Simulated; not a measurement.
A series of calculations on PIr2

### Relaxation

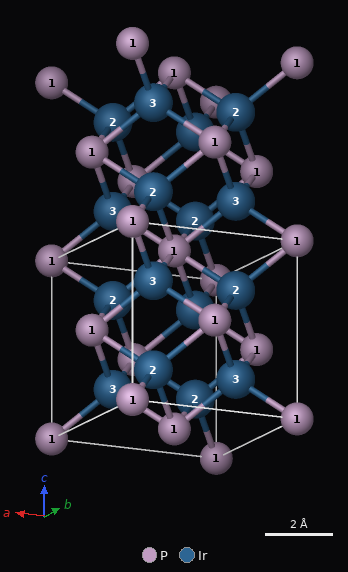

A crystal of PIr₂ (set up in Fm-3m) (coarse preliminary run), before the relaxation. A ball-and-stick model of the conventional cell (4 times the calculation's cell), repeated 1 × 1 × 2 with one cell outlined, seen from a free direction. Lengths and directions refer to the drawn axes.

Theory: DFT PBE, scalar-relativistic, plane waves, PAW.

The input:
```yaml
crystal:
  lattice:
    - [0.0, 2.7675, 2.7675]
    - [2.7675, 0.0, 2.7675]
    - [2.7675, 2.7675, 0.0]
  atoms:
    - { symbol: P, position: [0.0, 0.0, 0.0] }
    - { symbol: Ir, position: [0.25, 0.25, 0.25] }
    - { symbol: Ir, position: [0.75, 0.75, 0.75] }
basis:
  ecutwfc: 420
kpoints:
  mp_grid: { grid: [6, 6, 6] }
hamiltonian:
  xc: pbe
scf:
  occupations: { method: gaussian, width: 0.1 }
output:
  forces: true
  stress: true
  eigenvalues: true
relax:
  adjacent_minimum: "off"
  f_tol: 0.05
  max_steps: 80
  cell: { stress_tol: 0.5 }
```

> Where does the relaxation end?

Over 2 accepted moves (3 points after the start) the energy falls by 31.2 meV per cell of the calculation. All forces vanish by symmetry, so only the cell relaxes. The pressure goes from 8.42 to −0.15 GPa. At 1 point the geometry stayed and the basis and grid were re-selected for the new cell (energy shift of 0.5 meV per cell of the calculation at most each time). The atoms keep their places relative to the cell (all moves are under 0.005 Å). Cell: a = b = c 5.535 → 5.589 Å (+1.0 %). Volume +2.9 %. Near-neighbour distances that change, for instance: Ir2–Ir3 2.767 → 2.794 Å, P1–Ir2 2.397 → 2.420 Å. The space group stays Fm-3m (No. 225).

After the run, drawn alike:

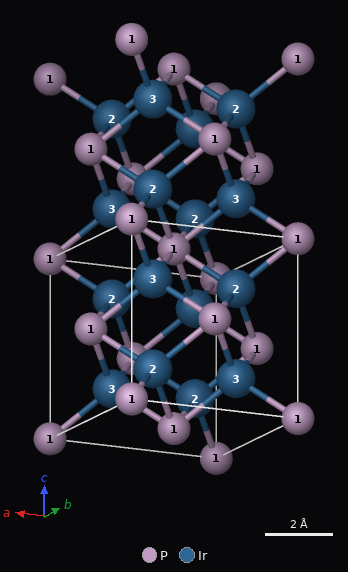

### Relaxation

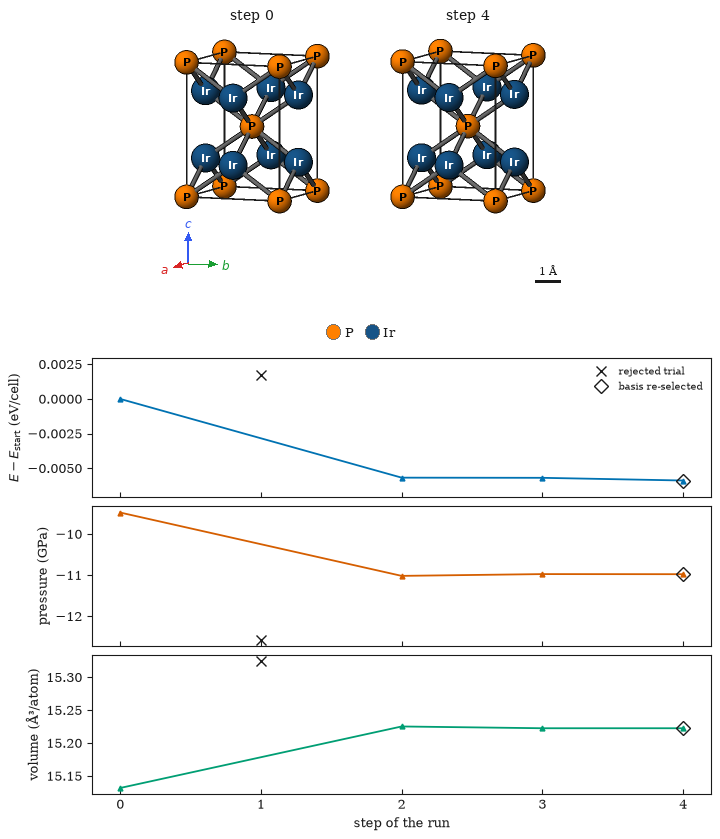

First and last geometry of a relaxation of crystalline PIr₂ (set up in I4/mmm), with the history of the run. The picture is a ball-and-stick view of the cell of the calculation, seen slightly off an axis.

Case: biaxial strain in the a-b plane of +3.0 %; c and atoms relaxed.

Computed with DFT PBE, scalar-relativistic, plane waves, PAW. (plane-wave cutoff 420 eV; k-point mesh 10 × 10 × 6; occupations gaussian; smearing width 0.1 eV; no spin polarisation; cell relaxed at fixed a, b, gamma; force threshold 0.008 eV/Å; at most 40 steps)

What do the curves and the structures tell?

It converged. No atom moves by more than 0.005 Å relative to the cell. The volume changes by +0.6 %, with a = b unchanged at 4.068 Å, c 5.485 → 5.518 Å (+0.6 %). Among the contacts that change: Ir–Ir 2.743 → 2.759 Å, Ir–P 2.453 → 2.458 Å. Over 2 accepted moves (4 points after the start) the energy falls by 5.9 meV per cell of the calculation. All forces vanish by symmetry, so only the cell relaxes. The pressure goes from −9.48 to −10.98 GPa. The line search rejected the trial step at point 1 of the run, counted from 0. At 1 point the geometry stayed and the basis and grid were re-selected for the new cell (energy shift of 0.2 meV per cell of the calculation at most each time).

### Series

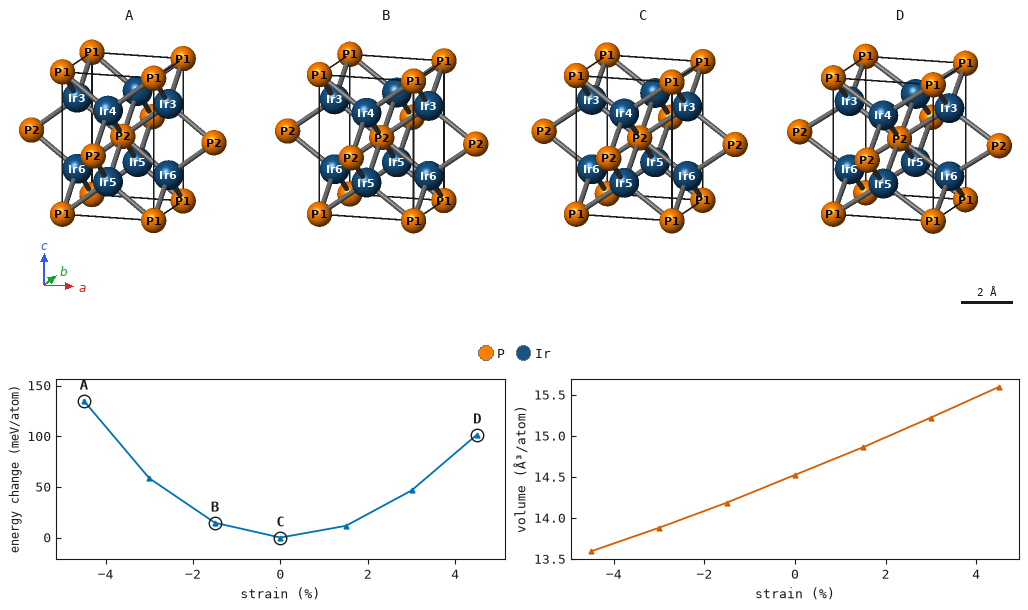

Members of a series of calculations on solid PIr$_{2}$ (set up in Fm-3m), marked on the first curve. Style: ball-and-stick. Shown: the cell of the calculation, slightly off an axis.

Method: DFT PBE, scalar-relativistic, plane waves, PAW. Set-up: plane-wave cutoff 420 eV; k-point mesh 10 × 10 × 6; occupations gaussian; smearing width 0.1 eV; no spin polarisation.

Question: Describe the series.

Answer: Biaxial strain in the a–b plane, c and atoms relaxed. A (strain −4.5 %): energy change 135 meV/atom, volume 13.59 Å³ per atom. B (strain −1.5 %): energy change 14.7 meV/atom, volume 14.19 Å³ per atom. C (strain 0.0 %): energy change 0.0 meV/atom, volume 14.52 Å³ per atom. D (strain 4.5 %): energy change 102 meV/atom, volume 15.60 Å³ per atom. The rest compares A with D. Cell: a = b 3.772 → 4.128 Å (+9.4 %), c 5.733 → 5.492 Å (−4.2 %). Volume +14.7 %. Among the bonded contacts that change: Ir–P 2.369 → 2.479 Å.

Wall-clock times, where recorded: PBE single point (6 atoms), 19 s on one thread; PBE cell relaxation (7 runs, 3 to 6 atoms), 2.4 s to 2.1 min each on 1 to 2 threads. They ran on Arm Neoverse V2 (where recorded). The times give a sense of scale, and aren't a controlled comparison. Some hosts were shared with other jobs. The program was a development build.
